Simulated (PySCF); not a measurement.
## Rb: density-of-states run

The run: density-of-states run of Rb (I4/mmm, 1 atom in the cell). Method and program: Kohn-Sham DFT of a periodic cell in Gaussian orbitals, PBE, DZVP-MOLOPT-SR/GTH-PBE, no spin polarisation (PySCF 2.14.0).

The structure derives from a Materials Project entry.

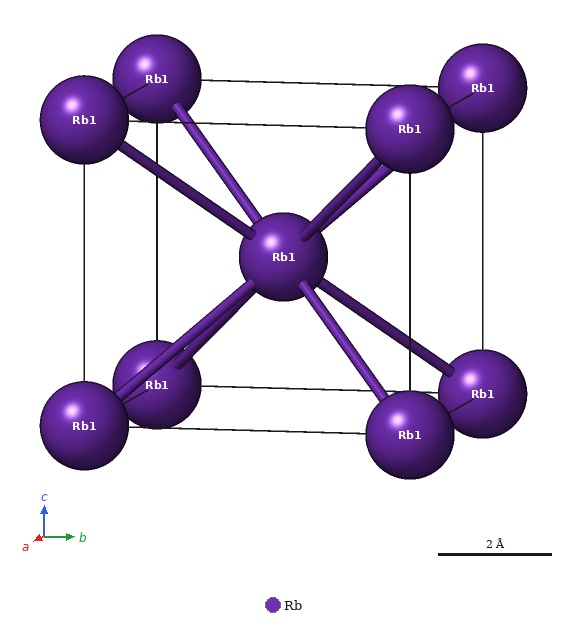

The input geometry (ball-and-stick view of the cell 2 times as large as that of the calculation, set on its symmetry axes, seen slightly off an axis; atoms are numbered from 1 in the order of the input). Near neighbours in the crystal (not all of them lie inside the picture): Rb has 8 Rb at 4.99 Å.

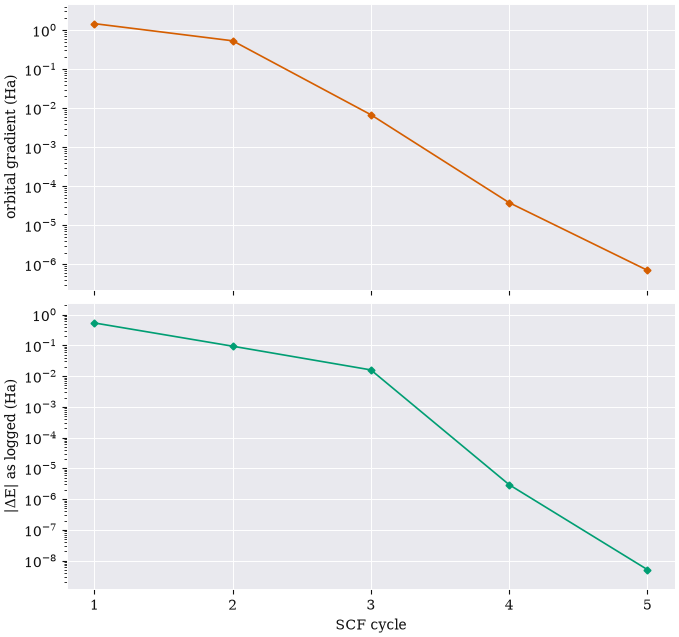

Convergence of the self-consistent field: orbital gradient and size of the energy change against the SCF cycle. The residual falls at every step.

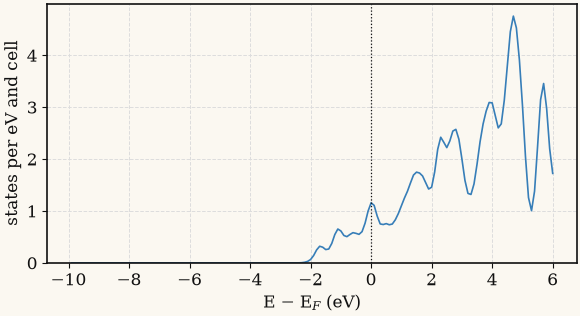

Density of states from the levels on the mesh of the run, whose fine structure reflects that mesh, with energies from the Fermi level of the run. At the top of the window the curve may fall because the computed bands end.

The input and output of the run follow.

## Input
```python
import json
import numpy as np
from pyscf.pbc import gto, scf, dft, df

cell = gto.Cell()
cell.fromfile('Rb.cif')
cell.basis = 'DZVP-MOLOPT-SR-GTH-q9'
cell.pseudo = 'GTH-PBE-q9'
cell.ke_cutoff = 210  # hartree
cell.exp_to_discard = 0.05
cell.precision = 1e-08
cell.space_group_symmetry = True
cell.symmorphic = False
cell.max_memory = 4900  # MB
cell.verbose = 4
cell.build()

res = {}
kpts = cell.make_kpts([6, 6, 6], space_group_symmetry=True, time_reversal_symmetry=True)
cell.space_group_symmetry = False  # the mesh holds the operations; no search on the supercells of the integral code
mf = dft.KRKS(cell, kpts, xc='pbe')
mf = mf.multigrid_numint()
mf = mf.smearing(sigma=0.00183747, method='fermi')  # hartree
mf.conv_tol = 1e-07
mf.max_cycle = 60

mf.kernel()
res.update(converged=bool(mf.converged), e_tot=mf.e_tot, nelec=cell.nelectron, nao=cell.nao, mesh=list(map(int, cell.mesh)), a=cell.lattice_vectors().tolist(), coords=cell.atom_coords().tolist(),
           mo_energy=[np.real(x).tolist() for x in mf.mo_energy], mo_occ=[np.real(x).tolist() for x in mf.mo_occ])
res.update(e_free=mf.e_free, e_zero=mf.e_zero)
res.update(kpts=kpts.kpts_scaled_ibz.tolist(), weights=kpts.weights_ibz.tolist())
res['parts'] = {k: float(np.real(v)) for k, v in mf.scf_summary.items() if np.isscalar(v)}
json.dump(res, open('results.json', 'w'))
if not mf.converged:
    raise SystemExit('SCF not converged')

print('levels (eV)')
for i, kp in enumerate(res['kpts'][:40]):
    print('k %7.4f %7.4f %7.4f  ' % tuple(kp), ' '.join('%.3f' % (x * 27.211386) for x in res['mo_energy'][i][:10]))

mf = mf.to_khf()  # unfold to the whole mesh
kpts = mf.kpts
# Mulliken populations
dm, s = np.asarray(mf.make_rdm1()), np.asarray(mf.get_ovlp())
sites = cell.aoslice_by_atom()[:, 2:]
tot = np.einsum('kij,kji->i', dm, s).real / len(kpts)
res['mulliken'] = [cell.atom_charge(i) - tot[a0:a1].sum() for i, (a0, a1) in enumerate(sites)]
print('Mulliken charges', np.round(res['mulliken'], 5))

# density of states, Gaussians of 0.15 eV
e = np.asarray(mf.mo_energy).real.reshape(1, -1) * 27.211386
ef = mf.get_fermi()
ef = np.max(ef) * 27.211386
x = np.arange(-15, 10.01, 0.1) + round(ef, 1)
dos = np.exp(-((x[:, None, None] - e) / 0.15) ** 2 / 2).sum(-1).T / (0.15 * np.sqrt(2 * np.pi) * len(kpts)) * 2
res.update(dos_e=x.tolist(), dos=dos.tolist())
for a, b in zip(x[::5], dos.T[::5]):
    print('%8.2f' % a, ' '.join('%9.4f' % y for y in b))
res['done'] = True
json.dump(res, open('results.json', 'w'))
```

## File Rb.cif
```
data_Rb
_cell_length_a 4.99157251
_cell_length_b 4.99157251
_cell_length_c 4.99157251
_cell_angle_alpha 107.41608901
_cell_angle_beta 107.41608901
_cell_angle_gamma 113.66463534
_space_group_name_H-M_alt 'P1'
_space_group_name_Hall 'P 1'
_space_group_IT_number 1
loop_
_space_group_symop_operation_xyz
'x,y,z'
loop_
_atom_site_label
_atom_site_type_symbol
_atom_site_symmetry_multiplicity
_atom_site_Wyckoff_symbol
_atom_site_fract_x
_atom_site_fract_y
_atom_site_fract_z
_atom_site_occupancy
Rb1 Rb 1 a 0.0000000000 0.0000000000 0.0000000000 1
```

Launch command:
```bash
OMP_NUM_THREADS=2 python -u run.py > log
```

## What the program printed
```
UserWarning: Electron number 37 and spin 0 are not consistent in cell

  warnings.warn('Electron number %d and spin %d are not consistent '
UserWarning: Electron number 9 and spin 0 are not consistent in cell

  warnings.warn('Electron number %d and spin %d are not consistent '
Discarded 3 diffused primitive functions, 0 contracted functions
time reversal: False
k-points in IBZ                         weights
  0:  0.000000,  0.000000,  0.000000    1/216
  1:  0.500000,  0.000000,  0.500000    4/216
  2:  0.500000,  0.500000, -0.000000    2/216
  3:  0.500000,  0.500000,  0.500000    1/216
  4:  0.666667,  0.000000,  0.333333    8/216
  5:  0.666667,  0.333333, -0.000000    4/216
  6:  0.666667,  0.333333,  0.500000    4/216
  7:  0.666667,  0.333333,  0.666667    4/216
  8:  0.666667,  0.500000,  0.500000    8/216
  9:  0.666667,  0.666667,  0.333333    2/216
 10:  0.666667,  0.666667,  0.666667    8/216
 11:  0.833333,  0.000000,  0.166667    8/216
 12:  0.833333,  0.000000,  0.666667    16/216
 13:  0.833333,  0.166667, -0.000000    4/216
 14:  0.833333,  0.166667,  0.500000    4/216
 15:  0.833333,  0.166667,  0.666667    8/216
 16:  0.833333,  0.166667,  0.833333    4/216
 17:  0.833333,  0.333333,  0.500000    16/216
 18:  0.833333,  0.333333,  0.666667    8/216
 19:  0.833333,  0.333333,  0.833333    16/216
 20:  0.833333,  0.500000,  0.333333    8/216
 21:  0.833333,  0.500000,  0.500000    8/216
 22:  0.833333,  0.500000,  0.666667    16/216
 23:  0.833333,  0.666667,  0.333333    8/216
 24:  0.833333,  0.666667,  0.500000    16/216
 25:  0.833333,  0.666667,  0.833333    8/216
 26:  0.833333,  0.833333,  0.166667    2/216
 27:  0.833333,  0.833333,  0.333333    8/216
 28:  0.833333,  0.833333,  0.666667    4/216
 29:  0.833333,  0.833333,  0.833333    8/216

******** <class 'pyscf.pbc.scf.smearing.SmearingKsymAdaptedKRKS'> ********
method = SmearingKsymAdaptedKRKS
initial guess = minao
damping factor = 0
level_shift factor = 0
DIIS = <class 'pyscf.scf.diis.CDIIS'>
diis_start_cycle = 1
diis_space = 8
diis_damp = 0
SCF conv_tol = 1e-07
SCF conv_tol_grad = None
SCF max_cycles = 60
direct_scf = True
direct_scf_tol = 1e-13

******** PBC SCF flags ********
N kpts (BZ) = 216
N kpts (IBZ) = 30
Exchange divergence treatment (exxdiv) = ewald
    madelung (= occupied orbital energy shift) = 0.055753094678586246
    Total energy shift due to Ewald probe charge = -1/2 * Nelec*madelung = -0.250888926054
DF object = <pyscf.pbc.df.fft.FFTDF object>
XC functionals = pbe
small_rho_cutoff = 0
Uniform grid, mesh = [63 63 63]
Set gradient conv threshold to 0.000316228
nelec by numeric integration = 8.999999999999817
init E= -24.5120828286545
    sigma = 0.00183747  Optimized mu = 0.141249906475  entropy = 0.206613421967
nelec by numeric integration = 9.000000000003308
    Total E(T) = -23.9770343785722  Free energy = -23.9774140245367  E0 = -23.9772242015545
cycle= 1 E= -23.9770343785722  delta_E= 0.535  |g|= 1.46  |ddm|= 9.52
    sigma = 0.00183747  Optimized mu = 0.0697639130909  entropy = 0.241481506718
nelec by numeric integration = 8.999999999999629
    Total E(T) = -24.0708222784359  Free energy = -24.0712659934601  E0 = -24.071044135948
cycle= 2 E= -24.0708222784359  delta_E= -0.0938  |g|= 0.531  |ddm|= 8.25
    sigma = 0.00183747  Optimized mu = 0.0877807429092  entropy = 0.222515614064
nelec by numeric integration = 9.000000000000904
    Total E(T) = -24.0867529663099  Free energy = -24.0871618320753  E0 = -24.0869573991926
cycle= 3 E= -24.0867529663099  delta_E= -0.0159  |g|= 0.00679  |ddm|= 2.35
    sigma = 0.00183747  Optimized mu = 0.0882397407908  entropy = 0.222369283
nelec by numeric integration = 9.00000000000092
    Total E(T) = -24.0867559113406  Free energy = -24.087164508227  E0 = -24.0869602097838
cycle= 4 E= -24.0867559113406  delta_E= -2.95e-06  |g|= 3.81e-05  |ddm|= 0.0308
    sigma = 0.00183747  Optimized mu = 0.0882423401716  entropy = 0.22237212677
nelec by numeric integration = 9.00000000000092
    Total E(T) = -24.0867559062157  Free energy = -24.0871645083274  E0 = -24.0869602072715
cycle= 5 E= -24.0867559062157  delta_E= 5.12e-09  |g|= 7.07e-07  |ddm|= 0.000264
    sigma = 0.00183747  Optimized mu = 0.0882422814604  entropy = 0.222372329264
nelec by numeric integration = 9.000000000000913
    Total E(T) = -24.0867559058436  Free energy = -24.0871645083274  E0 = -24.0869602070855
Extra cycle  E= -24.0867559058436  delta_E= 3.72e-10  |g|= 1.76e-07  |ddm|= 5.69e-06
converged SCF energy = -24.0867559058436
levels (eV)
k  0.0000  0.0000  0.0000   -26.916 -10.903 -10.903 -10.896 0.400 5.598 5.966 5.966 6.692 7.174
k  0.5000  0.0000  0.5000   -26.912 -10.985 -10.933 -10.903 2.777 3.338 4.906 6.462 7.380 7.869
k  0.5000  0.5000 -0.0000   -26.912 -10.989 -10.921 -10.900 2.504 3.223 5.291 6.265 7.082 7.838
k  0.5000  0.5000  0.5000   -26.910 -10.968 -10.968 -10.949 4.189 4.202 5.485 5.485 6.462 6.606
k  0.6667  0.0000  0.3333   -26.913 -10.964 -10.926 -10.902 1.625 4.589 5.101 6.755 6.926 7.176
k  0.6667  0.3333 -0.0000   -26.913 -10.968 -10.915 -10.901 1.517 4.341 5.447 6.423 7.098 7.154
k  0.6667  0.3333  0.5000   -26.910 -10.974 -10.952 -10.942 3.730 3.808 5.178 6.049 6.065 7.442
k  0.6667  0.3333  0.6667   -26.911 -10.960 -10.952 -10.935 2.619 4.726 5.312 5.929 5.975 7.309
k  0.6667  0.5000  0.5000   -26.910 -10.968 -10.960 -10.943 3.792 4.107 5.090 5.330 6.424 7.497
k  0.6667  0.6667  0.3333   -26.911 -10.953 -10.951 -10.951 2.959 4.820 5.310 5.310 6.016 7.277
k  0.6667  0.6667  0.6667   -26.912 -10.962 -10.958 -10.912 3.531 3.682 3.841 6.104 6.874 7.151
k  0.8333  0.0000  0.1667   -26.915 -10.922 -10.911 -10.900 0.710 5.504 5.678 6.114 6.763 7.013
k  0.8333  0.0000  0.6667   -26.912 -10.977 -10.929 -10.907 2.326 3.802 5.024 6.271 6.962 7.327
k  0.8333  0.1667 -0.0000   -26.915 -10.925 -10.902 -10.902 0.683 5.363 5.784 6.278 6.514 7.145
k  0.8333  0.1667  0.5000   -26.912 -10.984 -10.928 -10.917 2.845 3.375 5.515 5.805 6.792 7.742
k  0.8333  0.1667  0.6667   -26.913 -10.964 -10.922 -10.919 1.804 4.532 5.641 5.893 6.761 7.122
k  0.8333  0.1667  0.8333   -26.914 -10.927 -10.919 -10.909 0.968 5.394 5.843 5.993 6.366 7.128
k  0.8333  0.3333  0.5000   -26.911 -10.971 -10.949 -10.922 2.883 4.152 4.682 6.231 6.522 7.343
k  0.8333  0.3333  0.6667   -26.912 -10.959 -10.935 -10.914 1.835 4.823 5.180 6.097 6.814 7.022
k  0.8333  0.3333  0.8333   -26.914 -10.952 -10.916 -10.905 1.274 4.931 5.322 6.498 6.739 7.099
k  0.8333  0.5000  0.3333   -26.911 -10.968 -10.954 -10.924 3.197 4.184 4.386 6.104 6.529 7.431
k  0.8333  0.5000  0.5000   -26.912 -10.978 -10.942 -10.917 3.112 3.514 5.043 5.810 7.102 7.741
k  0.8333  0.5000  0.6667   -26.912 -10.974 -10.936 -10.908 2.419 4.040 4.705 6.344 7.027 7.285
k  0.8333  0.6667  0.3333   -26.912 -10.962 -10.934 -10.920 2.027 4.678 5.209 6.014 6.916 7.118
k  0.8333  0.6667  0.5000   -26.912 -10.975 -10.936 -10.910 2.529 3.938 4.719 6.331 6.941 7.440
k  0.8333  0.6667  0.8333   -26.912 -10.964 -10.940 -10.923 3.397 3.565 4.300 5.273 7.102 7.449
k  0.8333  0.8333  0.1667   -26.914 -10.927 -10.918 -10.918 1.073 5.569 5.569 6.096 6.291 7.281
k  0.8333  0.8333  0.3333   -26.913 -10.952 -10.919 -10.908 1.352 5.103 5.111 6.489 6.740 7.227
k  0.8333  0.8333  0.6667   -26.912 -10.965 -10.938 -10.921 3.230 3.517 4.478 5.334 7.138 7.274
k  0.8333  0.8333  0.8333   -26.913 -10.968 -10.921 -10.920 2.163 4.427 4.638 6.014 7.084 7.222
Mulliken charges [-0.]
  -12.60    0.0000
  -12.10    0.0000
  -11.60    0.0012
  -11.10    8.8731
  -10.60    1.3427
  -10.10    0.0000
   -9.60    0.0000
   -9.10    0.0000
   -8.60    0.0000
   -8.10    0.0000
   -7.60    0.0000
   -7.10    0.0000
   -6.60    0.0000
   -6.10    0.0000
   -5.60    0.0000
   -5.10    0.0000
   -4.60    0.0000
   -4.10    0.0000
   -3.60    0.0000
   -3.10    0.0000
   -2.60    0.0000
   -2.10    0.0000
   -1.60    0.0000
   -1.10    0.0000
   -0.60    0.0000
   -0.10    0.0001
    0.40    0.0648
    0.90    0.2564
    1.40    0.6154
    1.90    0.5691
    2.40    1.1578
    2.90    0.7565
    3.40    1.1008
    3.90    1.7483
    4.40    1.4584
    4.90    2.2211
    5.40    2.0028
    5.90    1.9026
    6.40    3.0833
    6.90    3.8019
    7.40    3.0410
    7.90    2.2409
    8.40    1.7244
    8.90    1.5766
    9.40    1.7014
    9.90    2.0743
   10.40    1.5495
   10.90    0.6316
   11.40    0.1307
   11.90    0.0141
   12.40    0.0000
```

## Key numbers

- outcome: converged
- space group (tolerance 0.01 Å): I4/mmm (139)
- electrons treated: 9
- free energy: −655.4451 eV
- total energy: −655.4340 eV
- Fermi energy: 2.401 eV
- gap on the k-point mesh: none (metallic)
- hardware: 2 threads of Arm Neoverse V1, 24 GiB of memory available, shared host
- wall time: 47 s (CPU time 85 s)
- peak memory: 1.5 GiB

## Notes

Points of doubt noted for this run: diffuse functions discarded in a metal.
